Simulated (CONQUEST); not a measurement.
TiOs: density-of-states run

- system: TiOs (2 atoms in the cell)
- method: Kohn-Sham DFT of a periodic cell, revPBE, PseudoDojo NC PBE, no spin polarisation (CONQUEST 1.3)

The structure derives from an entry of the Crystallography Open Database. It belongs to a series of runs on one base structure; here: edges of the box strained at random at fixed volume.

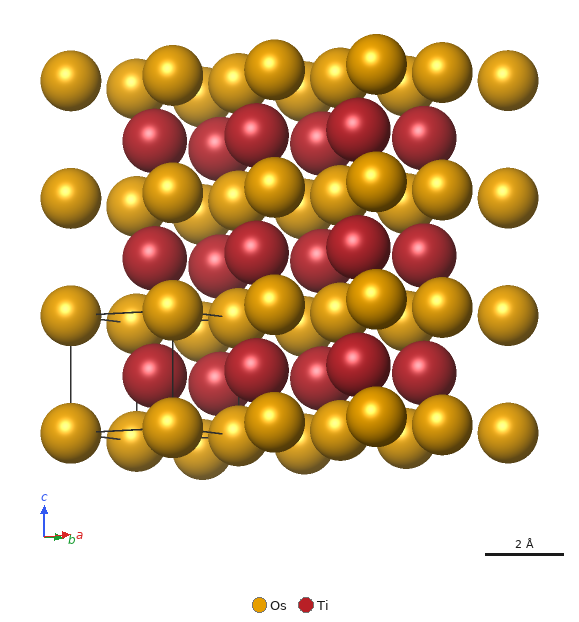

*The structure (spheres-only view of the cell of the calculation, repeated 3 × 2 × 3, seen at an oblique angle).*

### Input file
```
IO.Title TiOs
IO.Coordinates coords.dat
IO.FractionalAtomicCoords T
IO.Iprint 2
IO.Iprint_init 1
General.NumberOfSpecies 2
General.PseudopotentialType hamann
General.FunctionalType 102
General.DifferentFunctional T
AtomMove.TypeOfRun static
AtomMove.FullStress T
Grid.GridCutoff 150
DM.SolutionMethod diagon
Diag.MPMesh T
Diag.GammaCentred T
Diag.MPMeshX 6
Diag.MPMeshY 6
Diag.MPMeshZ 6
Diag.kT 0.00183747
minE.SCTolerance 1e-6
SC.MaxIters 100
IO.AtomChargeOutput T
IO.writeDOS T
IO.write_proj_DOS T
IO.DumpChargeDensity T
IO.DumpESPot T
%block ChemicalSpeciesLabel
1 190.200 Os
2 47.880 Ti
%endblock
```

Run as:
```bash
Conquest, then PostProcessCQ with the Process lines added to Conquest_input
```

### Log
```
Simulation cell dimensions:     5.9370 a0 x     5.7964 a0 x     5.7296 a0

      Atomic coordinates (a0)
         Atom         X         Y         Z  Species
            1    0.0000    0.0000    0.0000        1
            2    2.9685    2.8982    2.8648        2

         Monkhorst-Pack mesh:   6 x   6 x   6 gamma-centred
        This calculation includes non-local pseudopotentials,
         with a maximum core radius of      8.22691935

    Job title: TiOs
    Job to be run: static calculation

    Ground state search:
      Support functions represented with PAO basis
      1:1 PAO to SF mapping
      Non-spin-polarised electrons
      Solving for the K matrix using diagonalisation
      Using Fermi-Dirac smearing

    Integration grid size:     36 x   32 x   32

    Integration grid spacing:  0.165 a0 x 0.181 a0 x 0.179 a0

    Number of species:  2
    --------------------------------------------------------
    |   #  mass (au)  Charge (e)  SF Rad (a0)  NSF  Label  |
    --------------------------------------------------------
    |   1    190.200      16.000        7.608   10  Os     |
    |   2     47.880      12.000        8.513   10  Ti     |
    --------------------------------------------------------
          SCF tolerance:                 0.00000100
          SCF iterations:               100

    The functional used will be GGA revPBE98

           radial cut-off to be used is taken to be max PAO cut-off radius for this species:    7.395968

           greatest ang. mom. for making density from PAOs:  2

           radial cut-off to be used is taken to be max PAO cut-off radius for this species:    8.226919

           greatest ang. mom. for making density from PAOs:  2
    Minimum blocs/proc is      576. Maximum blocs/proc is      576
    set_atom_dens: In set_atomic_density, electrons :      28.000000000000
 matrix_size & matrix_size_padH =           20          20

    Screened ion int: energy:    -118.998261340164 Ha

    new_SC_potl: Starting.  Tolerance:  0.10000E-05

    PulayMixSC: Starting Pulay mixing, A_up =  0.500 A_dn =  0.500
    PulayMixSC: Spin non-polarised calculation.
          Harris-Foulkes Energy            :      -160.487813337513217 Ha
          GroundState Energy (E-(1/2)TS)   :      -160.487993132490772 Ha
          Free Energy (E-TS)               :      -160.488172927468327 Ha
          DFT Total Energy                 :      -160.443992128501776 Ha
          Total number of electrons        :        28.000000000000071
    PulayMixSC: Pulay iteration     1 residual:              0.35451E-02
          Harris-Foulkes Energy            :      -160.517654656331274 Ha
          GroundState Energy (E-(1/2)TS)   :      -160.517823781179004 Ha
          Free Energy (E-TS)               :      -160.517992906026763 Ha
          DFT Total Energy                 :      -160.077592465895691 Ha
          Total number of electrons        :        28.000007171637495
    PulayMixSC: Pulay iteration     2 residual:              0.85550E-02
          Harris-Foulkes Energy            :      -160.476035067590288 Ha
          GroundState Energy (E-(1/2)TS)   :      -160.476226820984095 Ha
          Free Energy (E-TS)               :      -160.476418574377902 Ha
          DFT Total Energy                 :      -160.469377634893931 Ha
          Total number of electrons        :        28.000008021178367
    PulayMixSC: Pulay iteration     3 residual:              0.14801E-02
          Harris-Foulkes Energy            :      -160.474068167602042 Ha
          GroundState Energy (E-(1/2)TS)   :      -160.474267933282562 Ha
          Free Energy (E-TS)               :      -160.474467698963053 Ha
          DFT Total Energy                 :      -160.473927776445436 Ha
          Total number of electrons        :        28.000014229727565
    PulayMixSC: Pulay iteration     4 residual:              0.20965E-03
          Harris-Foulkes Energy            :      -160.474044805713248 Ha
          GroundState Energy (E-(1/2)TS)   :      -160.474244471102139 Ha
          Free Energy (E-TS)               :      -160.474444136491030 Ha
          DFT Total Energy                 :      -160.474036203177604 Ha
          Total number of electrons        :        28.000015041529483
    PulayMixSC: Pulay iteration     5 residual:              0.57612E-04
          Harris-Foulkes Energy            :      -160.474042632115726 Ha
          GroundState Energy (E-(1/2)TS)   :      -160.474242136251462 Ha
          Free Energy (E-TS)               :      -160.474441640387198 Ha
          DFT Total Energy                 :      -160.474042602731146 Ha
          Total number of electrons        :        28.000015067625302
    PulayMixSC: Pulay iteration     6 residual:              0.38794E-05
          Harris-Foulkes Energy            :      -160.474042590550908 Ha
          GroundState Energy (E-(1/2)TS)   :      -160.474242074907210 Ha
          Free Energy (E-TS)               :      -160.474441559263511 Ha
          DFT Total Energy                 :      -160.474042584184588 Ha
          Total number of electrons        :        28.000013794606151
    PulayMixSC: Pulay iteration     7 residual:              0.11768E-05
          Harris-Foulkes Energy            :      -160.474042852176837 Ha
          GroundState Energy (E-(1/2)TS)   :      -160.474242333780893 Ha
          Free Energy (E-TS)               :      -160.474441815384978 Ha
          DFT Total Energy                 :      -160.474042852149296 Ha
          Total number of electrons        :        28.000013487338595
    PulayMixSC: Pulay iteration     8 residual:              0.13661E-06
    PulayMixSC: Reached SCF tolerance of  0.13661E-06 after      8 iterations
      | Number of electrons      =        28.000013
      |* band energy as 2Tr[K.H] =       -35.114933951429634 Ha
      |  screened ion-ion energy =      -118.998261340163779 Ha
      |  Ha correction           =        -0.999422212091112 Ha
      |  XC correction           =        -5.361425541251565 Ha
      | GS Energy as E-(1/2)TS   =      -160.474242333780893 Ha
      | Free Energy as E-TS      =      -160.474441815384978 Ha
      |* Harris-Foulkes energy   =      -160.474042852176837 Ha
      |* DFT total energy        =      -160.474042852149296 Ha
      |  estimated accuracy      =        -0.000000000027541 Ha
    get_E_and_F: Change in energy during last step of electronic optimisation: -0.26163E-06

    BIBLIOGRAPHY: Please consider citing the following references in the conquest.bib file

    CONQUEST:         Bowler2002pt, Miyazaki2004, Nakata2020
    Basis:            Bowler2019
    DM:               Bowler:2006xr
    Pseudopotentials: Hamann2013, Bowler2019
    XC functional:    Zhang1998

    Warnings written to file Conquest_warnings; please check
```

### File coords.dat
```
    5.9369828014     0.0000000000     0.0000000000
    0.0000000000     5.7963890674     0.0000000000
    0.0000000000     0.0000000000     5.7296137051
2
  0.0000000000   0.0000000000   0.0000000000 1 T T T
  0.5000000000   0.5000000000   0.5000000000 2 T T T
```

### File PostProcessCQ.log
```
CONQUEST charge density conversion and STM image simulation

D. R. Bowler (UCL) and A. Nakata (NIMS)

  Creating projected density of states (pDOS); also generating DOS

  Calculating density of states (DOS)
    Reading k-points from eigenvalues file, not setting from input file
    Fermi level:     -0.19831 Ha   (=    -5.396 eV)
  Reading bands between   -0.100E+13Ha and    0.100E+13Ha
  Bands     1 to    20 were written out by CONQUEST
  DOS lower limit set by user:     -0.79830 Ha
  DOS upper limit set by user:      0.20170 Ha
  Sigma set by user:     0.005000 Ha
  Dividing DOS into   301 bins of width     0.003467 Ha
 iDOS_low is    7.9999999984000922
  DOS between      -0.818 Ha and Ef integrates to       12.000 electrons
  DOS between      -0.818 Ha and       0.222 Ha integrates to       23.681 electrons

  Calculating projected density of states (DOS)
    Resolving in l
    Producing pDOS for all atoms in cell
  Opening block file: hilbert_make_blk.dat
  Original run on        1 processors
  Results of integrating pDOS between      -0.818 and       0.222 Ha (electrons per atom).
       Atom       Total        l=0        l=1        l=2
          1       8.178      1.094      0.021      7.064
          2       3.822      0.882      0.042      2.898
  Integrated pDOS:      12.000 electrons
```

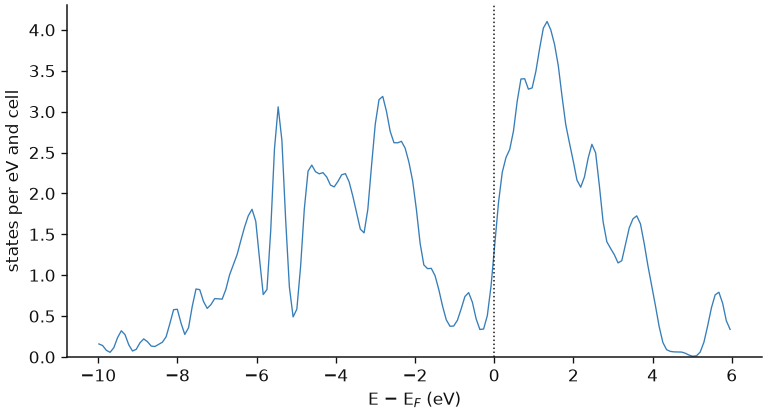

*Density of states from the levels on the mesh of the run, whose fine structure reflects that mesh, with energies from the Fermi level of the run.*

At the top of the window the curve may fall because the computed bands end.

### Results in brief

- outcome: converged
- space group (tolerance 0.01 Å): Pmmm (47)
- electrons treated: 28
- free energy: −4366.7320 eV
- Fermi energy of the self-consistent step: −5.396 eV
- gap on the k-point mesh: none (metallic)
- hardware: 1 thread of Intel Xeon @ 2.50GHz (Skylake/Cascade Lake), 16 GiB of memory available, shared host
- wall time: 32 s
- peak memory: 0.28 GiB

### Remarks

Further notes kept with the run: read_and_write: Functional in input file differs to pseudopotential but proceeding: 102 101. Points of doubt noted for this run: potential of other functional; small atomic basis. Spin–orbit coupling is left out, which matters for Os.
